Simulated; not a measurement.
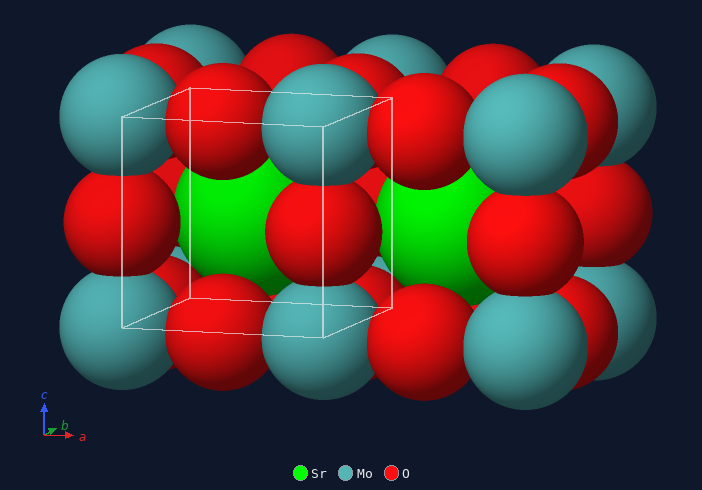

An orthographic space-filling view of the structure, slightly off an axis. The structure is repeated 2×1×1 times; solid lines mark one conventional unit cell. Cell: a = 4.036 Å, b = 4.036 Å, c = 4.036 Å, α = 90.00°, β = 90.00°, γ = 90.00°.

Summary of the structure:

It has the composition SrMoO₃. The space group is Pm-3m (No. 221); the lattice is primitive cubic. Its structure type: cubic perovskite. Counting shared atoms by their share gives 1 Sr, 1 Mo, 3 O, or 5 atoms. Sr is linked to twelve O in a cuboctahedral arrangement at about 2.9 Å. Each Mo atom is coordinated by six O in an octahedral arrangement at about 2.0 Å. O is surrounded by four Sr and two Mo in a distorted octahedral arrangement (about 2.9 Å to Sr, 2.0 Å to Mo).

The model was built from a structure listed in the Materials Project. The cell was then strained or its atoms displaced on purpose. It was run through an electronic-structure code as a DFT input.

At this level of theory the cell isn't at rest (stretched, at -5 GPa), so its distances can differ from those at equilibrium, the more so the softer the solid.

The PBE single point behind this (5 atoms in its input) took 7.2 s (wall time) on one thread of Arm Neoverse V2. The command was `dft run input.yaml --threads 1 --pin off --max-ram 2560MiB --backend cpu --events-out ev --progress --plain --runs-dir out`. The host was shared, and the program was a development build.
